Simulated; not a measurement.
# Calculations on SiC

## 1. Relaxation

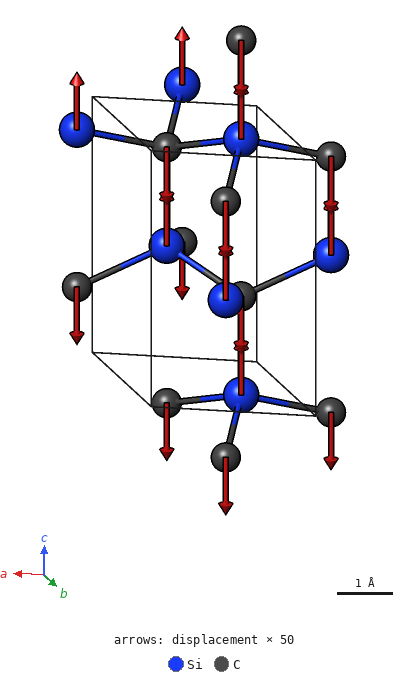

A relaxation of a crystal of SiC (set up in P6_3mc) (coarse preliminary run). The starting structure is drawn; red arrows show the displacements (the part carried along by the change of the cell is left out), magnified 50 times.

The picture is a ball-and-stick view of the cell of the calculation, seen from a free direction.

Computed with an electronic-structure code, DFT PBE, scalar-relativistic, plane waves, PAW.

Input
```yaml
crystal:
  lattice:
    - [3.0759982064, 0.0, 0.0]
    - [-1.5379991032, 2.6638925888, 0.0]
    - [0.0, 0.0, 5.048]
  atoms:
    - { symbol: Si, position: [0.3333333333, 0.6666666667, 0.0] }
    - { symbol: Si, position: [0.6666666667, 0.3333333333, 0.5] }
    - { symbol: C, position: [0.3333333333, 0.6666666667, 0.385] }
    - { symbol: C, position: [0.6666666667, 0.3333333333, 0.885] }
basis:
  ecutwfc: 420
kpoints:
  mp_grid: { grid: [6, 6, 4] }
hamiltonian:
  xc: pbe
scf:
  occupations: { method: gaussian, width: 0.1 }
output:
  forces: true
  stress: true
  eigenvalues: true
relax:
  adjacent_minimum: "off"
  f_tol: 0.05
  max_steps: 80
  cell: { stress_tol: 0.5 }
```

Launched with:
```bash
dft run input.yaml --threads 1 --pin off --max-ram 2560MiB --backend cpu --events-out ev --progress --plain --runs-dir out
```

**What did the optimiser do to the structure, and how much energy did it gain?**

The largest moves relative to the cell, 0.023 Å, are those of Si1, Si2, C3 and C4. C4 goes along −c. By element the largest moves are C 0.023 Å, Si 0.023 Å. The drawn cell changes as follows: a = b 3.076 → 3.092 Å (+0.5 %), c 5.048 → 5.074 Å (+0.5 %); the volume changes by +1.5 %. Some distances before and after: Si1–C3 1.943 → 1.907 Å, Si1–C4 1.868 → 1.893 Å. The space group stays P6_3mc (No. 186). After 3 accepted moves (4 points after the start) the energy has fallen by 10.6 meV per atom. Largest force component: 0.75 eV/Å at the start, 0.0038 eV/Å at the end. Pressure: 3.70 GPa at the start and 0.04 GPa at the end. At 1 point the geometry stayed and the basis and grid were re-selected for the new cell (energy shift of 0.3 meV per atom at most each time).

## 2. Relaxation

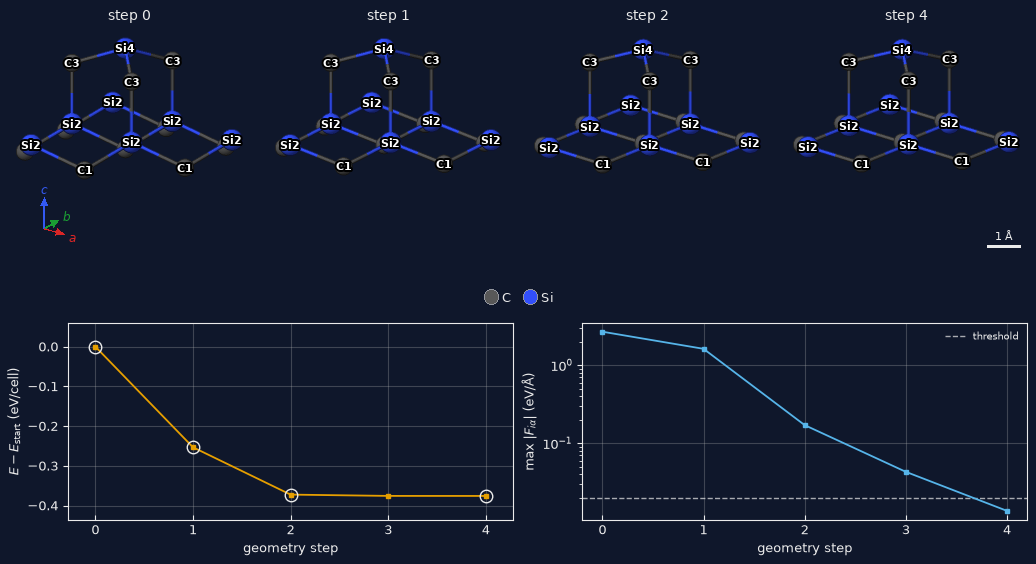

Frames of a relaxation of a slab of composition SiC (cut from the P6_3mc phase), marked on the history of the run. Style: ball-and-stick. Shown: the atoms within 4.2 Å of the atom that moves most (axes of the 3 × 3 repeat of the cell, outlined in the plane, without the vacuum), slightly off an axis.

Case: (0 0 1) slab, atoms relaxed. The slab is the (0 0 1) face of SiC.

These are results of DFT PBE, scalar-relativistic, plane waves, PAW, not measurements. Set-up: plane-wave cutoff 420 eV; k-point mesh 9 × 9 × 1; occupations gaussian; smearing width 0.05 eV; no spin polarisation; dipole correction; atoms relaxed in a fixed cell; force threshold 0.02 eV/Å; at most 60 steps.

Describe the path.

Answer. The atom that moves furthest relative to the layer's centre is C1 (0.21 Å along the normal (+c)). Largest moves by element: C 0.21 Å, Si 0.07 Å. The lattice vectors keep their values. Some distances before and after: Si2–C3 1.907 → 2.015 Å, C1–Si2 1.893 → 1.818 Å, C3–Si4 1.893 → 1.868 Å. Bond angles that change, for instance: C1–Si2–C3 109.4° → 101.0°, C1–Si2–C1 109.5° → 116.5°, Si2–C1–Si2 109.5° → 116.5°. After 4 geometry steps the energy has fallen by 0.376 eV per cell of the calculation. The largest force component goes from 2.7 to 0.014 eV/Å. Cost: 49 s on 1 thread of Intel(R) Xeon(R) Platinum 8488C (Sapphire Rapids), on a shared host, peak memory 0.51 GiB. From step 0 to 1: C1 moves most (0.12 Å), energy −0.253 eV per cell of the calculation. From step 1 to 2: Si2 moves most (0.09 Å), energy −0.119 eV per cell of the calculation. From step 2 to 4: C1 moves most (0.03 Å), energy −3.3 meV per cell of the calculation.

```tsv
step	E − E(0), meV/atom	largest force component, eV/Å
0	0.00	2.6819
1	-21.11	1.6197
2	-31.05	0.1710
3	-31.32	0.0432
4	-31.33	0.0137
```

## 3. A change

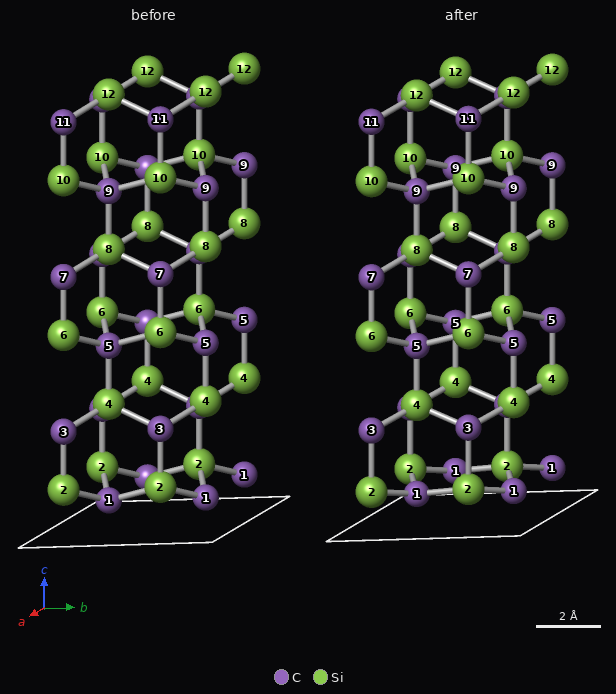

Left: a (0 0 1) slab of SiC as cut from the relaxed bulk. Right: the same structure after one change, at the same scale. The picture is a ball-and-stick view of the 2 × 2 repeat of the cell, outlined in the plane, without the vacuum, seen slightly off an axis.

Method: DFT PBE, scalar-relativistic, plane waves, PAW. Set-up: plane-wave cutoff 420 eV; occupations gaussian; no spin polarisation. The k-mesh is chosen for each cell (12×12×6, 9×9×1). Smearing widths differ between the runs.

The atoms of the slab are relaxed at the bulk's in-plane cell.

Question: And its effect?

Answer: The surface energy (mean of the two faces) falls from 4.23 to 3.87 J/m². The top spacing, between the Si and C planes, goes from 0.63 to 0.58 Å (−7.9 %), the bottom one (C to Si) from 0.63 to 0.35 Å (−45.0 %). The cell stays as it was. C1 moves most relative to the layer's centre: 0.21 Å along the normal (+c). By element the largest moves are C 0.21 Å, Si 0.07 Å. Some distances before and after: C–Si 1.907 → 1.934 to 2.015 Å, C–Si 1.893 → 1.818 to 1.886 Å.
